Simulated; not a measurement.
# WN: geometry relaxation (part 1 of 2)

The run: geometry relaxation of WN (P-6m2, 2 atoms in the cell). Method and program: DFT r2SCAN, scalar-relativistic, plane waves, PAW, no spin polarisation.

The structure was made by swapping elements on the sites of another compound; it need not be a known phase. It belongs to a series of runs on one base structure; here: Ta -> W on all its sites, cell and atoms relaxed. Figures and captions count atoms from 1; the log counts them from 0 in places.

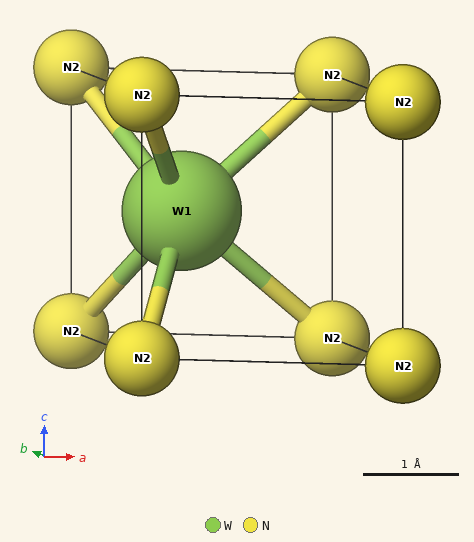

Fig. 1: The starting structure (ball-and-stick view of the cell of the calculation, seen slightly off an axis; atoms are numbered from 1 in the order of the input).

**Input file**
```yaml
crystal:
  lattice:
    - [2.8713996032, 0.0, 0.0]
    - [-1.4356998016, 2.4867050008, 0.0]
    - [0.0, 0.0, 2.8210004123]
  atoms:
    - { symbol: W, position: [0.3333333333, 0.6666666667, 0.5] }
    - { symbol: "N", position: [0.0, 0.0, 0.0] }
basis:
  ecutwfc: 500
kpoints:
  mp_grid: { grid: [18, 18, 14] }
hamiltonian:
  xc: r2scan
scf:
  occupations: { method: gaussian, width: 0.1 }
output:
  forces: true
  stress: true
  eigenvalues: true
  write_density: true
  write_potential: true
  elf: true
  volumetric_format: npy
relax:
  adjacent_minimum: "off"
  f_tol: 0.01
  max_steps: 60
  cell: { stress_tol: 0.1 }
```

Run on 2 threads of Intel Xeon (Granite Rapids), 192 GiB of memory available, shared host.

Run as:
```bash
dft run input.yaml --threads 2 --pin off --max-ram 5120MiB --backend cpu --events-out ev --progress --plain --runs-dir out
```

**What the program printed**
```
Engine: dft, x86_64-unknown-linux-gnu
Pseudopotentials: kind: paw
Pseudopotential: W, paw, valence charge 14, recommended cutoff 500 eV (meta_gga), W.paw
Pseudopotential: N, paw, valence charge 5, recommended cutoff 500 eV (meta_gga), N.paw
Functional definition: r2SCAN
  parameter k0 = 0.174
  parameter k1 = 0.065
  parameter a1 = 4.9479
  exchange = r2scan_x(k0 = k0, k1 = k1, a1 = a1)
  correlation = r2scan_c
Crystal: 2 atoms, lattice volume = 20.143 Å³
Basis set: ecut = 500 eV, 527 PW (Γ), exchange–correlation on 96×96×96 points (64 copies of the dense FFT grid, shifted against one another)
Bands: 14, of which v1, the nominal top of the filled ones, is band 10 counted from 1 (9 counted from 0)
Symmetry: 12 space group operations
Space group: P-6m2 (ITA 187), of the structure as read, at distance tolerance 2.7e-5 Å
k-points: 296 of 4536 (time reversal used)
Non-local potential: W, projectors of the file, l = 0: 3, l = 1: 2, l = 2: 2, l = 3: 1
Non-local potential: N, projectors of the file, l = 0: 2, l = 1: 2, l = 2: 1
PAW form: soft (Blöchl's): semilocal exchange-correlation on the pseudo side does not see the compensation charge
PAW frozen core: W, regenerated for the run's functional (the file was generated under x = pbe(κ = 0.804, μ = 0.2195149727645171), c = pbe(β = 0.06672455060314922))
PAW frozen core: N, regenerated for the run's functional (the file was generated under x = pbe(κ = 0.804, μ = 0.2195149727645171), c = pbe(β = 0.06672455060314922))
PAW one-centre angular grid: W, 590 points (default); XC on 160 Gauss nodes
PAW one-centre angular grid: N, 302 points (default); XC on 160 Gauss nodes
Initial density: superposition of atomic densities (neutral atoms: chi_scale 0, normalization atom), corrected by the library's trained network
Initial wavefunctions: pseudopotential atomic-orbital guess
Functional: x = r2scan, c = r2scan; τ floored in thin density (d = 2e-4 eV/Å³)
SCF iter   1: F=—  HF=-10782.327287 eV  |F-HF|=—  |Δ(HF+E_count)|=         —  Δρ=1.90e-2  dr2=6.13e-2  dr2_τ=1.55e-1  ethr=1.77e-3  ⟨swp⟩=5.5  Hψ=23104  notcnv=0
preconditioner: auto → none  [metal: Δε(μ)=0.001 eV  Ē_g=12.191 eV  σ=0.100 eV  W_gap=0.01  n_scr=8 (ndim 8)  ℏωp=27.4 eV  f_vac=0.000  D(μ)=0.74/eV (n_scr^D=8)  sad-step TF]
SCF iter   2: F=—  HF=-10782.405974 eV  |F-HF|=—  |Δ(HF+E_count)|=   7.87e-2  Δρ=9.36e-3  dr2=1.45e-2  dr2_τ=2.45e-3  ethr=3.22e-4  ⟨swp⟩=2.1  Hψ=7852  notcnv=0  defer=121
SCF iter   3: F=—  HF=-10782.405343 eV  |F-HF|=—  |Δ(HF+E_count)|=   6.31e-4  Δρ=4.02e-3  dr2=1.70e-3  dr2_τ=3.35e-4  ethr=7.65e-5  ⟨swp⟩=2.1  Hψ=6100  notcnv=0  defer=121
SCF iter   4: F=—  HF=-10782.405779 eV  |F-HF|=—  |Δ(HF+E_count)|=   4.36e-4  Δρ=8.33e-4  dr2=6.82e-5  dr2_τ=7.79e-6  ethr=8.93e-6  ⟨swp⟩=2.4  Hψ=5761  notcnv=0  defer=121
SCF iter   5: F=—  HF=-10782.405815 eV  |F-HF|=—  |Δ(HF+E_count)|=   3.58e-5  Δρ=1.17e-4  dr2=2.23e-6  dr2_τ=3.22e-7  ethr=3.59e-7  ⟨swp⟩=2.3  Hψ=5840  notcnv=0  defer=121
SCF iter   6: F=—  HF=-10782.405815 eV  |F-HF|=—  |Δ(HF+E_count)|=   5.65e-7  Δρ=2.84e-5  dr2=1.43e-7  dr2_τ=7.49e-9  ethr=1.17e-8  ⟨swp⟩=2.3  Hψ=5957  notcnv=0  defer=121
SCF iter   7: F=-10782.405815 eV  HF=-10782.405815 eV  |F-HF|=2.00e-11  |Δ(HF+E_count)|=   2.38e-8  Δρ=4.82e-6  dr2=3.21e-9  dr2_τ=1.74e-10  ethr=5.26e-10  ⟨swp⟩=11.6  Hψ=28383  notcnv=0
SCF 1 converged in 7 iterations: F = -10782.405815 eV  dr2 = 3.21e-9
  greatest PAW one-centre occupation: 0.999 electrons in one spin orbital (limit 2), on the W atom at site 0 (counted from 0), in its partial waves of l = 0
relax step   1: F+E_penalty+E_count = -10782.40581524 eV  Δ(F+E_penalty+E_count) = +0.000e0 eV  max|allowed force component| = 8.327e-17 eV/Å  Δτ_max = 0.0000 Å  P = +5.607 GPa  Ω = 20.143 Å³  (7 SCF iters, dr2 threshold 1.00e-7 eV, accepted)
Crystal: 2 atoms, lattice volume = 20.315 Å³
Initial density: handed on by an earlier stage of this run
Initial wavefunctions: those handed on with the density
iter 1 solved again at ethr=7.31e-5 eV; its pass at ethr=3.10e-3 eV (dr2=1.39e-2 eV) is discarded
SCF iter   1: F=—  HF=-10782.407073 eV  |F-HF|=—  |Δ(HF+E_count)|=         —  Δρ=8.73e-3  dr2=1.43e-2  dr2_τ=3.91e-2  ethr=7.31e-5  ⟨swp⟩=1.1  Hψ=26496  notcnv=0
preconditioner: auto → none  [metal: Δε(μ)=0.013 eV  Ē_g=12.081 eV  σ=0.100 eV  W_gap=0.07  n_scr=8 (ndim 8)  ℏωp=27.3 eV  f_vac=0.000  D(μ)=1.00/eV (n_scr^D=8)]
SCF iter   2: F=—  HF=-10782.420958 eV  |F-HF|=—  |Δ(HF+E_count)|=   1.39e-2  Δρ=3.79e-3  dr2=2.75e-3  dr2_τ=7.28e-4  ethr=7.31e-5  ⟨swp⟩=2.0  Hψ=7686  notcnv=0
SCF iter   3: F=—  HF=-10782.420862 eV  |F-HF|=—  |Δ(HF+E_count)|=   9.57e-5  Δρ=2.14e-3  dr2=8.79e-4  dr2_τ=2.11e-4  ethr=1.45e-5  ⟨swp⟩=2.0  Hψ=5646  notcnv=0
SCF iter   4: F=—  HF=-10782.420772 eV  |F-HF|=—  |Δ(HF+E_count)|=   9.07e-5  Δρ=9.35e-4  dr2=1.19e-4  dr2_τ=3.10e-6  ethr=4.62e-6  ⟨swp⟩=1.0  Hψ=4189  notcnv=0
SCF iter   5: F=—  HF=-10782.420808 eV  |F-HF|=—  |Δ(HF+E_count)|=   3.59e-5  Δρ=2.54e-4  dr2=8.83e-6  dr2_τ=2.71e-7  ethr=6.27e-7  ⟨swp⟩=2.3  Hψ=5862  notcnv=0
SCF iter   6: F=-10782.420812 eV  HF=-10782.420812 eV  |F-HF|=2.70e-8  |Δ(HF+E_count)|=   4.21e-6  Δρ=2.82e-5  dr2=1.09e-7  dr2_τ=2.99e-9  ethr=1.05e-9  ⟨swp⟩=9.1  Hψ=32834  notcnv=0
SCF 2 converged in 6 iterations: F = -10782.420812 eV  dr2 = 1.09e-7
relax step   2: F+E_penalty+E_count = -10782.42081195 eV  Δ(F+E_penalty+E_count) = -1.500e-2 eV  max|allowed force component| = 9.714e-17 eV/Å  Δτ_max = 0.0000 Å  P = +0.634 GPa  Ω = 20.315 Å³  energy of the carried Pulay correction = -1.626e-4 eV  (6 SCF iters, dr2 threshold 2.00e-7 eV, accepted)
Crystal: 2 atoms, lattice volume = 20.396 Å³
iter 1 solved again at ethr=8.11e-6 eV; its pass at ethr=3.10e-3 eV (dr2=1.54e-3 eV) is discarded
SCF iter   1: F=—  HF=-10782.423197 eV  |F-HF|=—  |Δ(HF+E_count)|=         —  Δρ=2.89e-3  dr2=1.63e-3  dr2_τ=4.12e-3  ethr=8.11e-6  ⟨swp⟩=1.3  Hψ=25268  notcnv=0
preconditioner: auto → none  [metal: Δε(μ)=0.008 eV  Ē_g=12.036 eV  σ=0.100 eV  W_gap=0.05  n_scr=8 (ndim 8)  ℏωp=27.3 eV  f_vac=0.000  D(μ)=1.03/eV (n_scr^D=8)]
SCF iter   2: F=—  HF=-10782.425121 eV  |F-HF|=—  |Δ(HF+E_count)|=   1.92e-3  Δρ=1.14e-3  dr2=2.57e-4  dr2_τ=9.83e-5  ethr=8.11e-6  ⟨swp⟩=2.0  Hψ=6644  notcnv=0
SCF iter   3: F=—  HF=-10782.425104 eV  |F-HF|=—  |Δ(HF+E_count)|=   1.67e-5  Δρ=5.99e-4  dr2=6.17e-5  dr2_τ=1.34e-5  ethr=1.35e-6  ⟨swp⟩=2.0  Hψ=5565  notcnv=0
SCF iter   4: F=—  HF=-10782.425100 eV  |F-HF|=—  |Δ(HF+E_count)|=   3.69e-6  Δρ=2.74e-4  dr2=9.08e-6  dr2_τ=2.85e-7  ethr=3.25e-7  ⟨swp⟩=1.1  Hψ=4259  notcnv=0
SCF iter   5: F=—  HF=-10782.425105 eV  |F-HF|=—  |Δ(HF+E_count)|=   4.98e-6  Δρ=6.32e-5  dr2=4.62e-7  dr2_τ=1.45e-8  ethr=4.78e-8  ⟨swp⟩=2.1  Hψ=5637  notcnv=0
SCF iter   6: F=-10782.425106 eV  HF=-10782.425106 eV  |F-HF|=3.38e-9  |Δ(HF+E_count)|=   3.70e-7  Δρ=6.66e-6  dr2=4.86e-9  dr2_τ=3.84e-10  ethr=1.05e-9  ⟨swp⟩=10.5  Hψ=30143  notcnv=0
SCF 3 converged in 6 iterations: F = -10782.425106 eV  dr2 = 4.86e-9
relax step   3: F+E_penalty+E_count = -10782.42510557 eV  Δ(F+E_penalty+E_count) = -4.294e-3 eV  max|allowed force component| = 2.429e-16 eV/Å  Δτ_max = 0.0000 Å  P = -0.600 GPa  Ω = 20.396 Å³  energy of the carried Pulay correction = -2.060e-4 eV  (6 SCF iters, dr2 threshold 2.00e-7 eV, accepted)
Crystal: 2 atoms, lattice volume = 20.362 Å³
iter 1 solved again at ethr=1.26e-7 eV; its pass at ethr=3.10e-3 eV (dr2=2.39e-5 eV) is discarded
SCF iter   1: F=—  HF=-10782.425135 eV  |F-HF|=—  |Δ(HF+E_count)|=         —  Δρ=3.82e-4  dr2=2.63e-5  dr2_τ=1.45e-4  ethr=1.26e-7  ⟨swp⟩=2.4  Hψ=24608  notcnv=0
preconditioner: auto → none  [metal: Δε(μ)=0.002 eV  Ē_g=12.067 eV  σ=0.100 eV  W_gap=0.01  n_scr=8 (ndim 8)  ℏωp=27.3 eV  f_vac=0.000  D(μ)=1.00/eV (n_scr^D=8)]
SCF iter   2: F=—  HF=-10782.425234 eV  |F-HF|=—  |Δ(HF+E_count)|=   9.86e-5  Δρ=2.17e-4  dr2=8.95e-6  dr2_τ=1.38e-6  ethr=1.26e-7  ⟨swp⟩=2.0  Hψ=6674  notcnv=0
SCF iter   3: F=—  HF=-10782.425234 eV  |F-HF|=—  |Δ(HF+E_count)|=   1.90e-7  Δρ=1.32e-4  dr2=3.53e-6  dr2_τ=8.49e-7  ethr=4.71e-8  ⟨swp⟩=2.0  Hψ=5630  notcnv=0
SCF iter   4: F=-10782.425233 eV  HF=-10782.425233 eV  |F-HF|=1.44e-7  |Δ(HF+E_count)|=   5.84e-7  Δρ=3.72e-5  dr2=9.77e-8  dr2_τ=1.49e-8  ethr=1.05e-9  ⟨swp⟩=7.7  Hψ=27082  notcnv=0
SCF 4 converged in 4 iterations: F = -10782.425233 eV  dr2 = 9.77e-8
relax step   4: F+E_penalty+E_count = -10782.42523333 eV  Δ(F+E_penalty+E_count) = -1.278e-4 eV  max|allowed force component| = 2.776e-17 eV/Å  Δτ_max = 0.0000 Å  P = +0.129 GPa  Ω = 20.362 Å³  energy of the carried Pulay correction = -1.802e-4 eV  (4 SCF iters, dr2 threshold 2.00e-7 eV, accepted)
Crystal: 2 atoms, lattice volume = 20.368 Å³
iter 1 solved again at ethr=1.53e-9 eV; its pass at ethr=3.10e-3 eV (dr2=2.91e-7 eV) is discarded
SCF iter   1: F=—  HF=-10782.425229 eV  |F-HF|=—  |Δ(HF+E_count)|=         —  Δρ=4.04e-5  dr2=2.76e-7  dr2_τ=3.21e-6  ethr=1.53e-9  ⟨swp⟩=2.5  Hψ=24688  notcnv=0
preconditioner: auto → none  [metal: Δε(μ)=0.002 eV  Ē_g=12.064 eV  σ=0.100 eV  W_gap=0.01  n_scr=8 (ndim 8)  ℏωp=27.3 eV  f_vac=0.000  D(μ)=1.00/eV (n_scr^D=8)]
SCF iter   2: F=—  HF=-10782.425232 eV  |F-HF|=—  |Δ(HF+E_count)|=   2.46e-6  Δρ=2.45e-5  dr2=1.06e-7  dr2_τ=1.18e-8  ethr=1.46e-9  ⟨swp⟩=2.0  Hψ=6678  notcnv=0
SCF iter   3: F=-10782.425232 eV  HF=-10782.425232 eV  |F-HF|=6.10e-8  |Δ(HF+E_count)|=   1.34e-9  Δρ=1.77e-5  dr2=7.40e-8  dr2_τ=1.48e-8  ethr=4.66e-10  ⟨swp⟩=9.5  Hψ=24930  notcnv=0
SCF 5 converged in 3 iterations: F = -10782.425232 eV  dr2 = 7.40e-8
relax step   5: F+E_penalty+E_count = -10782.42523179 eV  Δ(F+E_penalty+E_count) = +1.534e-6 eV  max|allowed force component| = 2.313e-17 eV/Å  Δτ_max = 0.0000 Å  P = -0.003 GPa  Ω = 20.368 Å³  energy of the carried Pulay correction = -1.848e-4 eV  (3 SCF iters, dr2 threshold 8.86e-8 eV, accepted)
Initial wavefunctions: pseudopotential atomic-orbital guess (no wavefunctions were taken with the density)
iter 1 solved again at ethr=3.93e-8 eV; its pass at ethr=3.10e-3 eV (dr2=7.47e-6 eV) is discarded
SCF iter   1: F=—  HF=-10782.425444 eV  |F-HF|=—  |Δ(HF+E_count)|=         —  Δρ=1.16e-4  dr2=2.74e-7  dr2_τ=1.97e-6  ethr=3.93e-8  ⟨swp⟩=4.0  Hψ=33866  notcnv=0
SCF iter   2: F=—  HF=-10782.425448 eV  |F-HF|=—  |Δ(HF+E_count)|=   3.82e-6  Δρ=5.79e-5  dr2=8.27e-8  dr2_τ=1.69e-7  ethr=1.44e-9  ⟨swp⟩=2.4  Hψ=6345  notcnv=0
SCF iter   3: F=—  HF=-10782.425449 eV  |F-HF|=—  |Δ(HF+E_count)|=   8.36e-7  Δρ=2.87e-5  dr2=4.84e-8  dr2_τ=3.95e-8  ethr=4.35e-10  ⟨swp⟩=2.0  Hψ=5728  notcnv=0
SCF iter   4: F=—  HF=-10782.425449 eV  |F-HF|=—  |Δ(HF+E_count)|=   2.08e-7  Δρ=2.29e-6  dr2=1.96e-10  dr2_τ=2.00e-10  ethr=2.55e-10  ⟨swp⟩=2.2  Hψ=5802  notcnv=0
SCF iter   5: F=-10782.425449 eV  HF=-10782.425449 eV  |F-HF|=6.37e-11  |Δ(HF+E_count)|=   1.47e-9  Δρ=6.35e-7  dr2=1.77e-11  dr2_τ=1.00e-11  ethr=1.00e-12  ⟨swp⟩=7.3  Hψ=20273  notcnv=0
SCF 6 converged in 5 iterations: F = -10782.425449 eV  dr2 = 1.77e-11
relax step   6: F+E_penalty+E_count = -10782.42544929 eV  Δ(F+E_penalty+E_count) = -2.175e-4 eV  max|allowed force component| = 4.163e-17 eV/Å  Δτ_max = 0.0000 Å  P = +0.003 GPa  Ω = 20.368 Å³  stress off target by 1.26e-2 GPa  SCF on the basis re-selected at this cell (its energy is not comparable with the rows above)  (5 SCF iters)
```

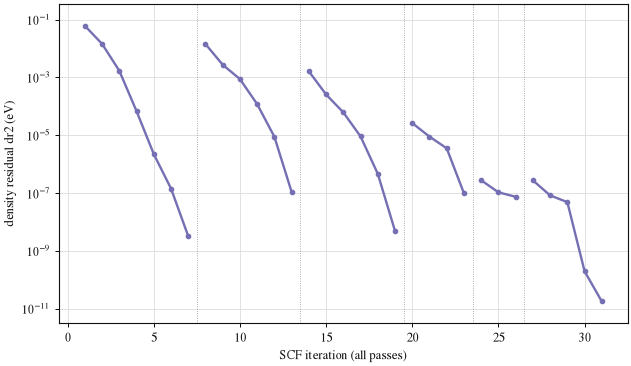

Fig. 2: Convergence of the self-consistent field: density residual dr2 against the SCF iteration. The dotted lines part the SCF passes of the relaxation: geometry steps, rejected trials and re-solves on a re-selected basis. The 6 passes take 3 to 7 iterations each, 31 in all.
